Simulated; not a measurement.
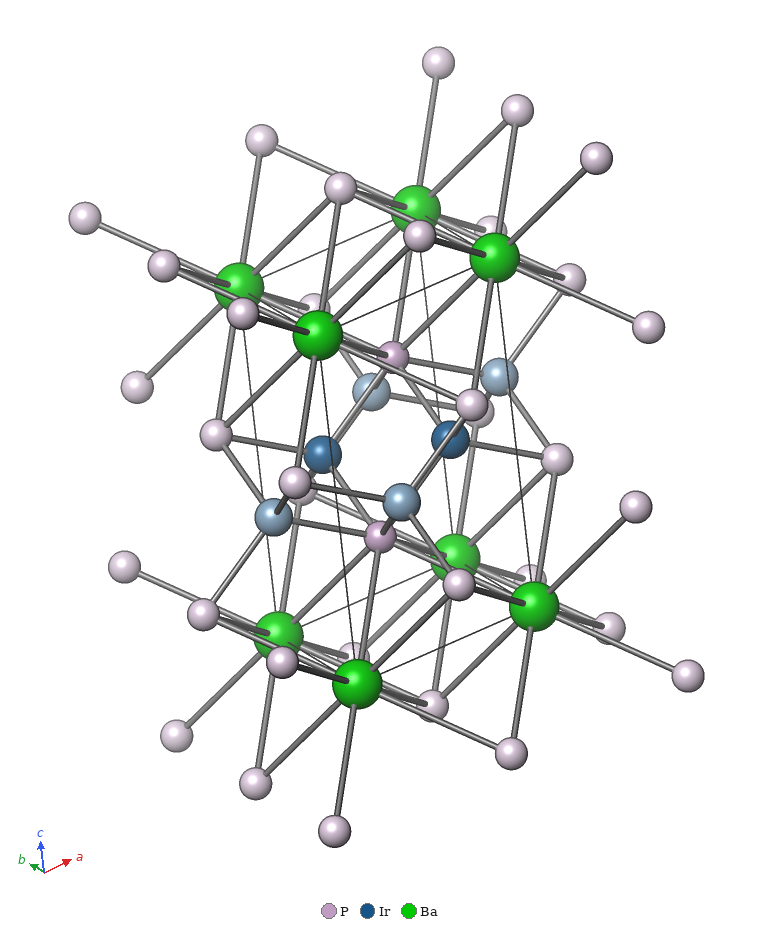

Ball-and-stick drawing of the structure, looking slightly off an axis. The frame is the simulation cell; atoms at its boundary are shown with their periodic copies. Outside the box, the atoms bonded to those within are drawn, in fainter colours.

```yaml
crystal:
  lattice:
    - [0.00000, 4.00943, 0.00000]
    - [4.00943, 0.00000, 0.00000]
    - [2.00471, 2.00471, -6.38704]
  atoms:
    - { symbol: P, position: [0.35230, 0.35230, 0.29540] }
    - { symbol: P, position: [0.64770, 0.64770, 0.70460] }
    - { symbol: Ir, position: [0.75000, 0.25000, 0.50000] }
    - { symbol: Ir, position: [0.25000, 0.75000, 0.50000] }
    - { symbol: Ba, position: [0.00000, 0.00000, 0.00000] }
```

The calculation used DFT, PAW plane waves, PBE, with plane-wave cutoff 420 eV, k-mesh 9×9×9, Fermi-Dirac smearing of 0.1 eV, no spin polarisation.

Give the Bader charge of each element.

Answer. Ba +1.26 e; P -0.30 e; Ir -0.33 e.

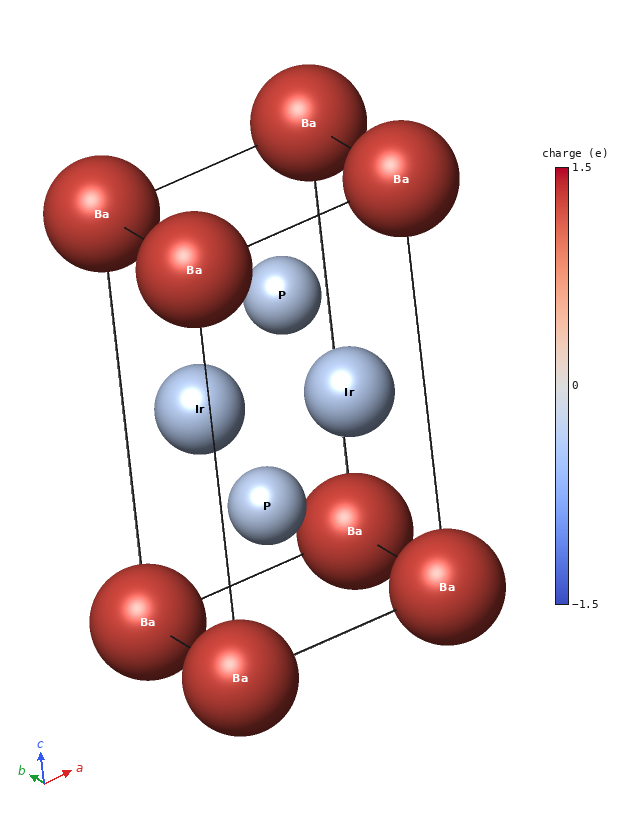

The atoms coloured by those charges.

Provenance: a structure as deposited in the Crystallography Open Database, scaled to 104.9 % of the listed volume; not relaxed. An electronic-structure calculation with the program was run on it.

Time and hardware: the run behind this (5 atoms in its input) needed 54 s of wall time on one thread (processor not recorded). The program was a development build.
